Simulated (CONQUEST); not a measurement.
## A series of single points on W

System: W (Im-3m, 2 atoms in the cell).
Method: Kohn-Sham DFT of a periodic cell, PBEsol, PseudoDojo NC PBEsol, no spin polarisation (CONQUEST 1.3).

The 7 runs differ only in the geometry, by an even scaling of the cell at fixed fractional positions. The structure derives from an entry of the Crystallography Open Database.

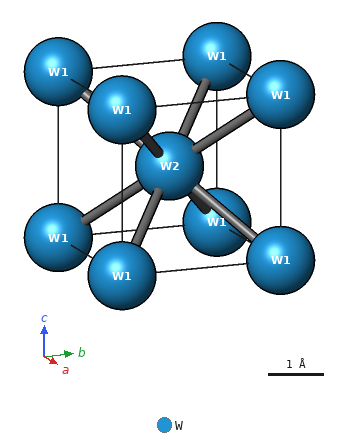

Figure 1. The structure of run 4 (ball-and-stick view of the cell of the calculation, seen slightly off an axis; atoms are numbered from 1 in the order of the input).

## Input of run 4
```
IO.Title W
IO.Coordinates coords.dat
IO.FractionalAtomicCoords T
IO.Iprint 2
IO.Iprint_init 1
General.NumberOfSpecies 1
General.PseudopotentialType hamann
AtomMove.TypeOfRun static
AtomMove.FullStress T
Grid.PointsAlongX 32
Grid.PointsAlongY 32
Grid.PointsAlongZ 32
DM.SolutionMethod diagon
Diag.MPMesh T
Diag.GammaCentred T
Diag.MPMeshX 7
Diag.MPMeshY 7
Diag.MPMeshZ 7
Diag.kT 0.00183747
minE.SCTolerance 1e-6
SC.MaxIters 100
IO.AtomChargeOutput T
%block ChemicalSpeciesLabel
1 183.850 W
%endblock
```

Command:
```bash
OMP_NUM_THREADS=1 Conquest
```

Lattice vectors (Å) and fractional positions of run 4:
```
   3.164690    0.000000    0.000000
   0.000000    3.164690    0.000000
   0.000000    0.000000    3.164690
W   0.000000  0.000000  0.000000
W   0.500000  0.500000  0.500000
```

Run 2 has the same physical settings and fractional positions; its lattice vectors (Å) are:
```
   3.121919    0.000000    0.000000
   0.000000    3.121919    0.000000
   0.000000    0.000000    3.121919
```

## Results, with one run withheld

```csv
run,volume per atom (Å³),"free energy per atom, from the lowest run given (meV)",pressure (GPa)
1,14.897,74.82,25.04
2,15.214,?,?
3,15.531,9.93,8.43
4,15.848,0.00,1.50
5,16.165,2.60,−4.36
6,16.482,17.47,−10.29
7,16.798,43.25,−15.54
```

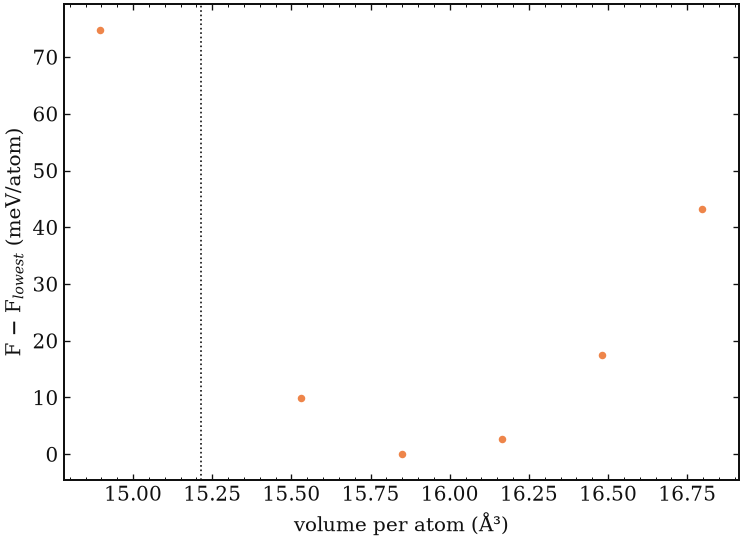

Figure 2. Free energy per atom of the runs given; the dotted line marks run 2.

Fit the runs given and predict run 2.

A cubic polynomial in V^(−2/3) (the Birch–Murnaghan form), fitted to the 6 runs given, misses them by at most 0.19 meV per atom. With x = V^(−2/3) − 0.15793 Å⁻², it reads F = −0.65883 + 7.4436 x + 1.4558e+06 x² − 2.4189e+06 x³ (meV per atom). At run 2 it gives 34.60 meV per atom, and the run itself gives 34.38. The slope of the fit gives a pressure −dF/dV of 16.25 GPa there, and the run prints 16.24 GPa. The fit has its minimum at 15.934 Å³ per atom, where V d²F/dV² gives 325 GPa: the bulk modulus at this level, since symmetry fixes the shape and the positions.

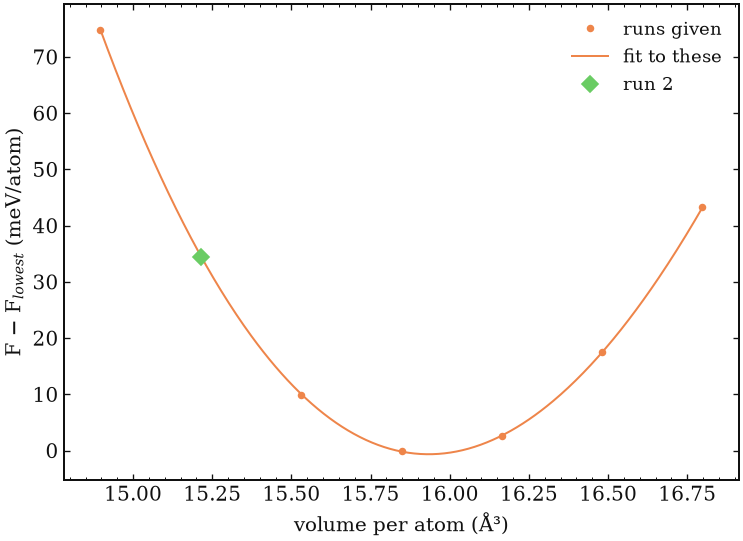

Figure 3. The fit and the withheld run.

## Some lines of the output (run 2)
```
[...]
          DFT Total Energy                 :      -151.628104698991223 Ha
          Free Energy (E-TS)               :      -151.637546112668417 Ha
          DFT Total Energy                 :      -151.635817501392296 Ha
          Free Energy (E-TS)               :      -151.636771960505627 Ha
          DFT Total Energy                 :      -151.636157807716614 Ha
          Free Energy (E-TS)               :      -151.636745505882658 Ha
          DFT Total Energy                 :      -151.636170344453745 Ha
          Free Energy (E-TS)               :      -151.636744776580485 Ha
          DFT Total Energy                 :      -151.636169780481993 Ha
          Free Energy (E-TS)               :      -151.636745009082375 Ha
          DFT Total Energy                 :      -151.636170117924507 Ha
      | Free Energy as E-TS      =      -151.636745009082375 Ha
      |* DFT total energy        =      -151.636170117924507 Ha
    force: Average pressure:     16.23964880 GPa
```

Notes: Spin–orbit coupling is left out, which matters for W. With a small basis of atomic orbitals these values can differ much from converged plane-wave results.

Time and hardware: 7 timed runs behind this (PBEsol equation of state) took 51 to 54 s of wall time each (median 53 s), on one thread of Intel Xeon Platinum 8488C (Sapphire Rapids). The hosts were shared with other jobs, which can slow a run.
